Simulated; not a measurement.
## TiC: geometry relaxation (part 1 of 3)

- system: TiC (slab, 24 atoms in the cell)
- method: DFT PBE, scalar-relativistic, plane waves, PAW, no spin polarisation

The structure derives from an entry of the Crystallography Open Database. The input holds or restrains some coordinates. It belongs to a series of runs on one base structure; here: clean slab, lower planes held. Figures and captions count atoms from 1; the log counts them from 0 in places.

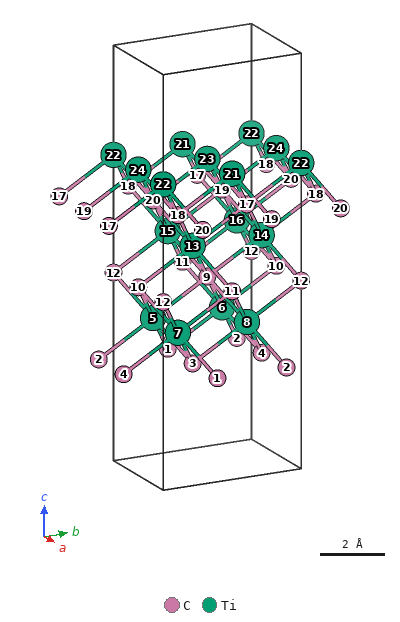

**Figure 1.** The starting structure (ball-and-stick view of the cell of the calculation, with the vacuum cut short, seen slightly off an axis; bonded neighbours outside the cell are drawn too; atoms are numbered from 1 in the order of the input). An atom can appear more than once, as a periodic image.

## Summary

| quantity | value |
| --- | --- |
| outcome | converged under the restraints of the input |
| electrons treated | 192 |
| free energy | −33004.3187 eV |
| work function, top face | 4.53 eV |
| work function, bottom face | 6.76 eV |
| Fermi energy | 1.380 eV |
| gap on the k-point mesh | none (metallic) |
| final volume | 723.65 Å³ |
| work function (upper face) | 4.53 eV |
| largest force (length of the vector) at the end, held atoms and coordinates included | 0.898 eV/Å |
| hardware | 4 threads of Intel Xeon @ 2.90GHz (Ice Lake), 16 GiB of memory available, shared host |
| wall time | 62 s (CPU time 3.2 min) |
| peak memory | 1.7 GiB |

## Input
```yaml
crystal:
  lattice:
    - [6.1276785472, 0.0, 0.0]
    - [-3.0638392736, 5.3067252881, 0.0]
    - [0.0, 0.0, 22.2540357286]
  atoms:
    - { symbol: C, position: [0.1666666667, 0.3333333333, 0.359485358] }
    - { symbol: C, position: [0.1666666667, 0.8333333333, 0.359485358] }
    - { symbol: C, position: [0.6666666667, 0.3333333333, 0.359485358] }
    - { symbol: C, position: [0.6666666667, 0.8333333333, 0.359485358] }
    - { symbol: Ti, position: [0.3333333333, 0.1666666667, 0.4156912148] }
    - { symbol: Ti, position: [0.3333333333, 0.6666666667, 0.4156912148] }
    - { symbol: Ti, position: [0.8333333333, 0.1666666667, 0.4156912148] }
    - { symbol: Ti, position: [0.8333333333, 0.6666666667, 0.4156912148] }
    - { symbol: C, position: [0.5, 0.5, 0.4718970716] }
    - { symbol: C, position: [0.5, 0.0, 0.4718970716] }
    - { symbol: C, position: [0.0, 0.5, 0.4718970716] }
    - { symbol: C, position: [0.0, 0.0, 0.4718970716] }
    - { symbol: Ti, position: [0.6666666667, 0.3333333333, 0.5281029284] }
    - { symbol: Ti, position: [0.6666666667, 0.8333333333, 0.5281029284] }
    - { symbol: Ti, position: [0.1666666667, 0.3333333333, 0.5281029284] }
    - { symbol: Ti, position: [0.1666666667, 0.8333333333, 0.5281029284] }
    - { symbol: C, position: [0.8333333333, 0.6666666667, 0.5843087852] }
    - { symbol: C, position: [0.8333333333, 0.1666666667, 0.5843087852] }
    - { symbol: C, position: [0.3333333333, 0.6666666667, 0.5843087852] }
    - { symbol: C, position: [0.3333333333, 0.1666666667, 0.5843087852] }
    - { symbol: Ti, position: [0.0, 0.5, 0.640514642] }
    - { symbol: Ti, position: [0.0, 0.0, 0.640514642] }
    - { symbol: Ti, position: [0.5, 0.5, 0.640514642] }
    - { symbol: Ti, position: [0.5, 0.0, 0.640514642] }
basis:
  ecutwfc: 420
kpoints:
  mp_grid: { grid: [4, 4, 1] }
hamiltonian:
  xc: pbe
scf:
  occupations: { method: gaussian, width: 0.1 }
output:
  forces: true
  eigenvalues: true
  write_density: true
  write_potential: true
  elf: true
  volumetric_format: npy
relax:
  adjacent_minimum: "off"
  f_tol: 0.03
  max_steps: 70
  constraints: [{ sites: [0, 1, 2, 3, 4, 5, 6, 7, 8, 9, 10, 11] }]
efield:
  axis: 3
  dipole_correction: true
  ramp_width: 0.04
```

Launch command:
```bash
dft run input.yaml --threads 4 --pin off --max-ram 12288MiB --backend cpu --events-out ev --progress --plain --runs-dir out
```

## The program's output
```
Engine: dft, x86_64-unknown-linux-gnu
Pseudopotentials: kind: paw
Pseudopotential: C, paw, valence charge 4, recommended cutoff 420 eV (normal), C.paw
Pseudopotential: Ti, paw, valence charge 12, recommended cutoff 420 eV (normal), Ti.paw
Functional definition: PBE
  parameter kappa = 0.804
  parameter beta = 0.06672455060314922
  exchange = pbe_x(kappa = kappa, mu = beta*pi^2/3)
  correlation = pbe_c(beta = beta)
Crystal: 24 atoms, lattice volume = 723.655 Å³
Basis set: ecut = 420 eV, 14085 PW (Γ), exchange–correlation on 90×90×300 points (8 copies of the dense FFT grid, shifted against one another)
Bands: 120, of which v1, the nominal top of the filled ones, is band 96 counted from 1 (95 counted from 0)
Symmetry: 24 space group operations
Space group: P3m1 (ITA 156), of the structure as read, at distance tolerance 9.0e-5 Å
k-points: 4 of 16 (time reversal used)
Non-local potential: C, projectors of the file, l = 0: 2, l = 1: 2, l = 2: 1
Non-local potential: Ti, projectors of the file, l = 0: 3, l = 1: 2, l = 2: 3, l = 3: 1
PAW form: soft (Blöchl's): semilocal exchange-correlation on the pseudo side does not see the compensation charge
PAW one-centre angular grid: C, 110 points (default); XC on 64 Gauss nodes
PAW one-centre angular grid: Ti, 590 points (default); XC on 64 Gauss nodes
Initial density: superposition of atomic densities (neutral atoms: chi_scale 0, normalization atom), corrected by the library's trained network
Initial wavefunctions: pseudopotential atomic-orbital guess
Functional: x = pbe(κ = 0.804, μ = 0.2195149727645171), c = pbe(β = 0.06672455060314922)
SCF iter   1: F=—  HF=-33003.574827 eV  |F-HF|=—  |Δ(HF+E_count)|=         —  Δρ=4.87e-3  dr2=1.41e0  ethr=1.77e-3  p=0.428 e·Å  D=1.07e-1 V/Å  ΔV_dip=-2.38 eV  dr2_dipole=6.71e-1  V_vac-E_F(+/−)=4.46/6.84 eV  ⟨swp⟩=8.0  Hψ=2196  notcnv=0
efield: sawtooth ramp at fractional position 0.9800 (placed from the atoms, in the widest stretch of the axis that holds none; the zero of the levels goes with the place), width 0.0400; the density the first Hamiltonian is built on has a dipole p = 0.428 e·Å; the dipole correction subtracts the counter field D = 1.07e-1 V/Å, which shifts the + side's vacuum level by -2.38 eV against the − side's; the planar-averaged density in the ramp window peaks in size at 2.8e-5 e/Å³
preconditioner: auto → LDOS  [metal: Δε(μ)=0.067 eV  Ē_g=5.649 eV  σ=0.100 eV  W_gap=0.33  n_scr=122 (ndim 8)  ℏωp=13.5 eV  f_vac=0.562  D(μ)=19.18/eV (n_scr^D=122)  β→1.0]
SCF iter   2: F=—  HF=-33003.570406 eV  |F-HF|=—  |Δ(HF+E_count)|=   4.42e-3  Δρ=3.01e-3  dr2=2.33e-1  ethr=7.33e-4  p=0.421 e·Å  D=1.05e-1 V/Å  ΔV_dip=-2.34 eV  dr2_dipole=8.71e-2  V_vac-E_F(+/−)=4.41/6.75 eV  ⟨swp⟩=2.0  Hψ=723  notcnv=0  defer=42
SCF iter   3: F=—  HF=-33003.560202 eV  |F-HF|=—  |Δ(HF+E_count)|=   1.02e-2  Δρ=1.50e-3  dr2=2.90e-2  ethr=1.21e-4  p=0.409 e·Å  D=1.02e-1 V/Å  ΔV_dip=-2.27 eV  dr2_dipole=1.32e-3  V_vac-E_F(+/−)=4.46/6.73 eV  ⟨swp⟩=2.0  Hψ=664  notcnv=0  defer=42
SCF iter   4: F=—  HF=-33003.556662 eV  |F-HF|=—  |Δ(HF+E_count)|=   3.54e-3  Δρ=5.00e-4  dr2=4.03e-3  ethr=1.51e-5  p=0.409 e·Å  D=1.02e-1 V/Å  ΔV_dip=-2.27 eV  dr2_dipole=8.76e-4  V_vac-E_F(+/−)=4.46/6.73 eV  ⟨swp⟩=2.8  Hψ=637  notcnv=0  defer=42
SCF iter   5: F=—  HF=-33003.556958 eV  |F-HF|=—  |Δ(HF+E_count)|=   2.96e-4  Δρ=2.13e-4  dr2=5.32e-4  ethr=2.10e-6  p=0.408 e·Å  D=1.02e-1 V/Å  ΔV_dip=-2.27 eV  dr2_dipole=1.14e-5  V_vac-E_F(+/−)=4.47/6.74 eV  ⟨swp⟩=2.0  Hψ=661  notcnv=0  defer=14
SCF iter   6: F=—  HF=-33003.556937 eV  |F-HF|=—  |Δ(HF+E_count)|=   2.10e-5  Δρ=5.41e-5  dr2=3.09e-5  ethr=2.77e-7  p=0.407 e·Å  D=1.02e-1 V/Å  ΔV_dip=-2.27 eV  dr2_dipole=7.02e-6  V_vac-E_F(+/−)=4.47/6.73 eV  ⟨swp⟩=2.2  Hψ=620  notcnv=0  defer=14
SCF iter   7: F=-33003.556941 eV  HF=-33003.556946 eV  |F-HF|=5.49e-6  |Δ(HF+E_count)|=   8.96e-6  Δρ=2.94e-5  dr2=8.39e-6  ethr=1.17e-8  p=0.408 e·Å  D=1.02e-1 V/Å  ΔV_dip=-2.27 eV  dr2_dipole=7.08e-8  V_vac-E_F(+/−)=4.47/6.74 eV  ⟨swp⟩=23.5  Hψ=5383  notcnv=0
SCF 1 converged in 7 iterations: F = -33003.556941 eV  dr2 = 8.39e-6
  greatest PAW one-centre occupation: 0.999 electrons in one spin orbital (limit 2), on the Ti atom at site 15 (counted from 0), in its partial waves of l = 0
relax step   1: F+E_penalty+E_count = -33003.55694091 eV  Δ(F+E_penalty+E_count) = +0.000e0 eV  max|allowed force component| = 1.733e0 eV/Å  Δτ_max = 0.0000 Å  (7 SCF iters, dr2 threshold 2.25e-5 eV, accepted)
Initial density: handed on by an earlier stage of this run
Initial wavefunctions: those handed on with the density
iter 1 solved again at ethr=5.08e-4 eV; its pass at ethr=3.10e-3 eV (dr2=9.75e-1 eV) is discarded
SCF iter   1: F=—  HF=-33004.228390 eV  |F-HF|=—  |Δ(HF+E_count)|=         —  Δρ=7.98e-3  dr2=9.14e-1  ethr=5.08e-4  p=0.408 e·Å  D=1.02e-1 V/Å  ΔV_dip=-2.27 eV  dr2_dipole=8.37e-3  V_vac-E_F(+/−)=4.50/6.77 eV  ⟨swp⟩=1.8  Hψ=1607  notcnv=0  defer=24
efield: sawtooth ramp at fractional position 0.9800 (handed on by an earlier solve), width 0.0400; the density the first Hamiltonian is built on has a dipole p = 0.408 e·Å; the dipole correction subtracts the counter field D = 1.02e-1 V/Å, which shifts the + side's vacuum level by -2.27 eV against the − side's; the planar-averaged density in the ramp window peaks in size at 4.2e-6 e/Å³
preconditioner: auto → LDOS  [metal: Δε(μ)=0.060 eV  Ē_g=5.795 eV  σ=0.100 eV  W_gap=0.32  n_scr=122 (ndim 8)  ℏωp=13.5 eV  f_vac=0.567  D(μ)=22.87/eV (n_scr^D=178)  β→1.0]
SCF iter   2: F=—  HF=-33004.171173 eV  |F-HF|=—  |Δ(HF+E_count)|=   5.72e-2  Δρ=5.41e-3  dr2=6.09e-1  ethr=4.76e-4  p=0.421 e·Å  D=1.05e-1 V/Å  ΔV_dip=-2.34 eV  dr2_dipole=4.17e-2  V_vac-E_F(+/−)=4.38/6.72 eV  ⟨swp⟩=3.2  Hψ=707  notcnv=0  defer=24
SCF iter   3: F=—  HF=-33004.117159 eV  |F-HF|=—  |Δ(HF+E_count)|=   5.40e-2  Δρ=9.38e-4  dr2=1.97e-2  ethr=3.17e-4  p=0.406 e·Å  D=1.02e-1 V/Å  ΔV_dip=-2.26 eV  dr2_dipole=3.97e-3  V_vac-E_F(+/−)=4.48/6.74 eV  ⟨swp⟩=2.0  Hψ=776  notcnv=0  defer=47
SCF iter   4: F=—  HF=-33004.118089 eV  |F-HF|=—  |Δ(HF+E_count)|=   9.29e-4  Δρ=7.81e-4  dr2=7.16e-3  ethr=1.03e-5  p=0.399 e·Å  D=9.98e-2 V/Å  ΔV_dip=-2.22 eV  dr2_dipole=1.17e-5  V_vac-E_F(+/−)=4.52/6.74 eV  ⟨swp⟩=3.0  Hψ=857  notcnv=0  defer=47
SCF iter   5: F=—  HF=-33004.117023 eV  |F-HF|=—  |Δ(HF+E_count)|=   1.07e-3  Δρ=1.63e-4  dr2=9.55e-4  ethr=3.73e-6  p=0.397 e·Å  D=9.92e-2 V/Å  ΔV_dip=-2.21 eV  dr2_dipole=7.00e-5  V_vac-E_F(+/−)=4.53/6.74 eV  ⟨swp⟩=2.0  Hψ=659  notcnv=0  defer=47
SCF iter   6: F=-33004.117016 eV  HF=-33004.117063 eV  |F-HF|=4.63e-5  |Δ(HF+E_count)|=   3.92e-5  Δρ=6.25e-5  dr2=7.94e-5  ethr=5.21e-8  p=0.393 e·Å  D=9.82e-2 V/Å  ΔV_dip=-2.19 eV  dr2_dipole=5.58e-6  V_vac-E_F(+/−)=4.56/6.74 eV  ⟨swp⟩=24.0  Hψ=5559  notcnv=0
SCF 2 converged in 6 iterations: F = -33004.117016 eV  dr2 = 7.94e-5
relax step   2: F+E_penalty+E_count = -33004.11701637 eV  Δ(F+E_penalty+E_count) = -5.601e-1 eV  max|allowed force component| = 1.030e0 eV/Å  Δτ_max = 0.1195 Å  (6 SCF iters, dr2 threshold 1.00e-4 eV, accepted)
SCF iter   1: F=—  HF=-33004.416006 eV  |F-HF|=—  |Δ(HF+E_count)|=         —  Δρ=6.71e-3  dr2=1.36e0  ethr=1.62e-3  p=0.393 e·Å  D=9.82e-2 V/Å  ΔV_dip=-2.19 eV  dr2_dipole=1.92e-1  V_vac-E_F(+/−)=4.58/6.77 eV  ⟨swp⟩=3.0  Hψ=811  notcnv=0  defer=50
efield: sawtooth ramp at fractional position 0.9800 (handed on by an earlier solve), width 0.0400; the density the first Hamiltonian is built on has a dipole p = 0.393 e·Å; the dipole correction subtracts the counter field D = 9.82e-2 V/Å, which shifts the + side's vacuum level by -2.19 eV against the − side's; the planar-averaged density in the ramp window peaks in size at 4.6e-6 e/Å³
preconditioner: auto → LDOS  [metal: Δε(μ)=0.088 eV  Ē_g=5.761 eV  σ=0.100 eV  W_gap=0.46  n_scr=122 (ndim 8)  ℏωp=13.5 eV  f_vac=0.566  D(μ)=19.71/eV (n_scr^D=134)  β→1.0]
SCF iter   2: F=—  HF=-33004.352930 eV  |F-HF|=—  |Δ(HF+E_count)|=   6.31e-2  Δρ=4.93e-3  dr2=4.36e-1  ethr=7.08e-4  p=0.404 e·Å  D=1.01e-1 V/Å  ΔV_dip=-2.25 eV  dr2_dipole=3.17e-2  V_vac-E_F(+/−)=4.51/6.75 eV  ⟨swp⟩=2.0  Hψ=772  notcnv=0  defer=52
SCF iter   3: F=—  HF=-33004.309587 eV  |F-HF|=—  |Δ(HF+E_count)|=   4.33e-2  Δρ=8.48e-4  dr2=1.01e-2  ethr=2.27e-4  p=0.396 e·Å  D=9.91e-2 V/Å  ΔV_dip=-2.20 eV  dr2_dipole=6.29e-4  V_vac-E_F(+/−)=4.55/6.76 eV  ⟨swp⟩=2.0  Hψ=659  notcnv=0  defer=52
SCF iter   4: F=—  HF=-33004.308413 eV  |F-HF|=—  |Δ(HF+E_count)|=   1.17e-3  Δρ=1.85e-4  dr2=4.52e-4  ethr=5.25e-6  p=0.398 e·Å  D=9.94e-2 V/Å  ΔV_dip=-2.21 eV  dr2_dipole=5.10e-5  V_vac-E_F(+/−)=4.54/6.76 eV  ⟨swp⟩=3.0  Hψ=785  notcnv=0  defer=52
SCF iter   5: F=-33004.308441 eV  HF=-33004.308443 eV  |F-HF|=1.33e-6  |Δ(HF+E_count)|=   2.93e-5  Δρ=5.10e-5  dr2=1.99e-5  ethr=3.45e-8  p=0.398 e·Å  D=9.94e-2 V/Å  ΔV_dip=-2.21 eV  dr2_dipole=1.40e-6  V_vac-E_F(+/−)=4.54/6.75 eV  ⟨swp⟩=24.5  Hψ=5499  notcnv=0
SCF 3 converged in 5 iterations: F = -33004.308441 eV  dr2 = 1.99e-5
relax step   3: F+E_penalty+E_count = -33004.30844133 eV  Δ(F+E_penalty+E_count) = -1.914e-1 eV  max|allowed force component| = 2.748e-1 eV/Å  Δτ_max = 0.0682 Å  (5 SCF iters, dr2 threshold 6.63e-5 eV, accepted)
SCF iter   1: F=—  HF=-33004.324390 eV  |F-HF|=—  |Δ(HF+E_count)|=         —  Δρ=1.79e-3  dr2=3.12e-1  ethr=7.38e-4  p=0.398 e·Å  D=9.94e-2 V/Å  ΔV_dip=-2.21 eV  dr2_dipole=1.29e-1  V_vac-E_F(+/−)=4.54/6.75 eV  ⟨swp⟩=2.0  Hψ=653  notcnv=0  defer=35
efield: sawtooth ramp at fractional position 0.9800 (handed on by an earlier solve), width 0.0400; the density the first Hamiltonian is built on has a dipole p = 0.398 e·Å; the dipole correction subtracts the counter field D = 9.94e-2 V/Å, which shifts the + side's vacuum level by -2.21 eV against the − side's; the planar-averaged density in the ramp window peaks in size at 4.6e-6 e/Å³
preconditioner: auto → LDOS  [metal: Δε(μ)=0.085 eV  Ē_g=5.787 eV  σ=0.100 eV  W_gap=0.44  n_scr=122 (ndim 8)  ℏωp=13.5 eV  f_vac=0.566  D(μ)=22.35/eV (n_scr^D=160)  β→1.0]
SCF iter   2: F=—  HF=-33004.320853 eV  |F-HF|=—  |Δ(HF+E_count)|=   3.54e-3  Δρ=1.08e-3  dr2=1.36e-2  ethr=1.63e-4  p=0.403 e·Å  D=1.01e-1 V/Å  ΔV_dip=-2.24 eV  dr2_dipole=9.36e-4  V_vac-E_F(+/−)=4.51/6.76 eV  ⟨swp⟩=1.5  Hψ=558  notcnv=0  defer=34
SCF iter   3: F=—  HF=-33004.318826 eV  |F-HF|=—  |Δ(HF+E_count)|=   2.03e-3  Δρ=5.25e-4  dr2=2.78e-3  ethr=7.08e-6  p=0.400 e·Å  D=1.00e-1 V/Å  ΔV_dip=-2.23 eV  dr2_dipole=2.29e-5  V_vac-E_F(+/−)=4.53/6.76 eV  ⟨swp⟩=3.0  Hψ=698  notcnv=0  defer=34
SCF iter   4: F=—  HF=-33004.318737 eV  |F-HF|=—  |Δ(HF+E_count)|=   8.87e-5  Δρ=4.82e-5  dr2=4.09e-5  ethr=1.45e-6  p=0.401 e·Å  D=1.00e-1 V/Å  ΔV_dip=-2.23 eV  dr2_dipole=1.89e-6  V_vac-E_F(+/−)=4.53/6.76 eV  ⟨swp⟩=2.2  Hψ=652  notcnv=0  defer=34
SCF iter   5: F=—  HF=-33004.318745 eV  |F-HF|=—  |Δ(HF+E_count)|=   7.68e-6  Δρ=2.18e-5  dr2=1.20e-5  ethr=2.80e-9  p=0.400 e·Å  D=1.00e-1 V/Å  ΔV_dip=-2.23 eV  dr2_dipole=1.22e-6  V_vac-E_F(+/−)=4.53/6.76 eV  ⟨swp⟩=22.2  Hψ=5548  notcnv=0
SCF iter   6: F=-33004.318745 eV  HF=-33004.318746 eV  |F-HF|=8.48e-7  |Δ(HF+E_count)|=   1.67e-6  Δρ=9.49e-6  dr2=1.66e-6  ethr=2.80e-9  p=0.400 e·Å  D=1.00e-1 V/Å  ΔV_dip=-2.23 eV  dr2_dipole=4.76e-8  V_vac-E_F(+/−)=4.53/6.76 eV  ⟨swp⟩=13.0  Hψ=4454  notcnv=0
SCF 4 converged in 6 iterations: F = -33004.318745 eV  dr2 = 1.66e-6
relax step   4: F+E_penalty+E_count = -33004.31874549 eV  Δ(F+E_penalty+E_count) = -1.030e-2 eV  max|allowed force component| = 1.587e-2 eV/Å  Δτ_max = 0.0190 Å  (6 SCF iters, dr2 threshold 5.37e-6 eV, accepted)
iter 1 solved again at ethr=8.44e-10 eV; its pass at ethr=3.10e-3 eV (dr2=1.62e-6 eV) is discarded
```
